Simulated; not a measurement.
SrHfO3

Input file:

```
crystal:
  lattice:
    - [0.0, -5.7148341653, 0.0]
    - [-5.7148341653, 0.0, 0.0]
    - [0.0, 0.0, -8.2708841155]
  atoms:
    - { symbol: Sr, position: [0.5, 0.0, 0.25] }
    - { symbol: Sr, position: [0.0, 0.5, 0.75] }
    - { symbol: Sr, position: [0.0, 0.5, 0.25] }
    - { symbol: Sr, position: [0.5, 0.0, 0.75] }
    - { symbol: Hf, position: [0.5, 0.5, 0.0] }
    - { symbol: Hf, position: [1.0, 1.0, 0.5] }
    - { symbol: Hf, position: [0.0, 0.0, 0.0] }
    - { symbol: Hf, position: [0.5, 0.5, 0.5] }
    - { symbol: O, position: [0.807398585, 0.307398585, 0.5] }
    - { symbol: O, position: [0.307398585, 0.807398585, 0.0] }
    - { symbol: O, position: [0.307398585, 0.192601415, 0.5] }
    - { symbol: O, position: [0.807398585, 0.692601415, 0.0] }
    - { symbol: O, position: [0.192601415, 0.307398585, 1.0] }
    - { symbol: O, position: [0.692601415, 0.807398585, 0.5] }
    - { symbol: O, position: [0.692601415, 0.192601415, 0.0] }
    - { symbol: O, position: [0.192601415, 0.692601415, 0.5] }
    - { symbol: O, position: [0.5, 0.5, 0.75] }
    - { symbol: O, position: [1.0, 1.0, 0.25] }
    - { symbol: O, position: [0.5, 0.5, 0.25] }
    - { symbol: O, position: [1.0, 1.0, 0.75] }
basis:
  ecutwfc: 420
  xc_grid: 2
kpoints:
  mp_grid: { grid: [2, 2, 2], shift: [0.5, 0.5, 0.5] }
hamiltonian:
  xc: pbesol
scf:
  occupations: { method: gaussian, width: 0.02 }
output:
  forces: true
  stress: true
  eigenvalues: true
  write_density: true
  write_potential: true
  elf: true
  volumetric_format: npy
```

Launched as:

```sh
dft run input.yaml --threads 8 --pin off --max-ram 14336MiB --backend cpu --events-out ev --progress --plain --runs-dir out
```

Below, planes, directions and counts refer to the conventional cell (a = 5.71 Å, b = 5.71 Å, c = 8.27 Å, α = 90.00°, β = 90.00°, γ = 90.00°).

Space group I4/mcm; a structure from a database of computed crystals, not necessarily the ambient phase.

Method: DFT PBEsol, scalar-relativistic, plane waves, PAW.

> What will maps of the valence pseudo-density and electron localisation function show?

Hf–O (2.07 Å): ρ at the midpoint is about 0.8 e/Å³; the ELF peaks at about 0.85 in the valence shell of O, 0.6 Å from its nucleus, and drops to about 0.20 between the two atoms; no localised pair shows between them.
Sr–O (2.86 Å): the density is about 0.12 e/Å³ at the midpoint; the ELF is about 0.05 at the midpoint; an ionic contact with no shared pair.

> Does the calculation give a band gap?

It is gapped, with a Kohn–Sham gap of 4.7 eV on the k-point mesh, an upper bound to the gap of this method.

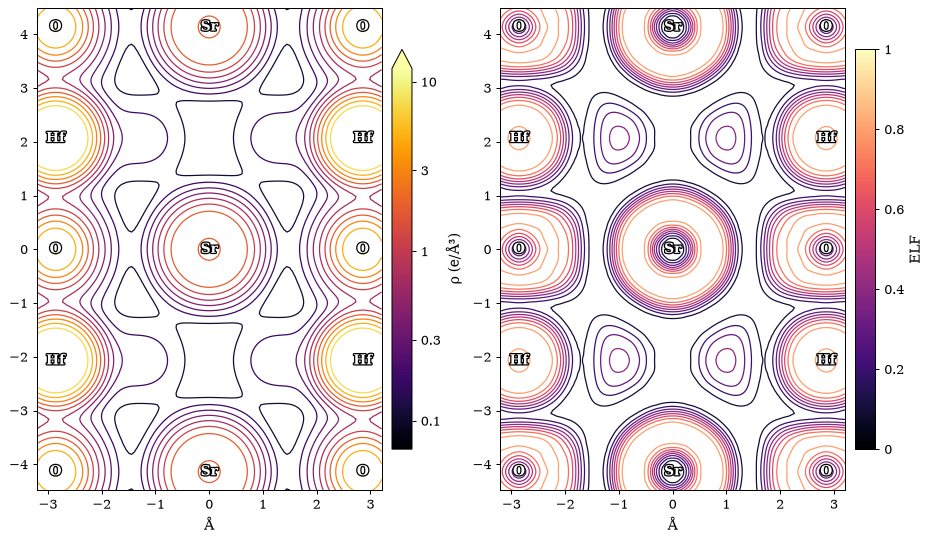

Computed valence pseudo-density and electron localisation function on the (010) plane of the conventional cell, in this order. 

Timing: the PBEsol single point behind this (20 atoms in its input) needed 1.2 s of wall time on 8 threads of Arm Neoverse V1, with a peak memory of 0.53 GiB. The host was shared with other jobs. The program was a development build.
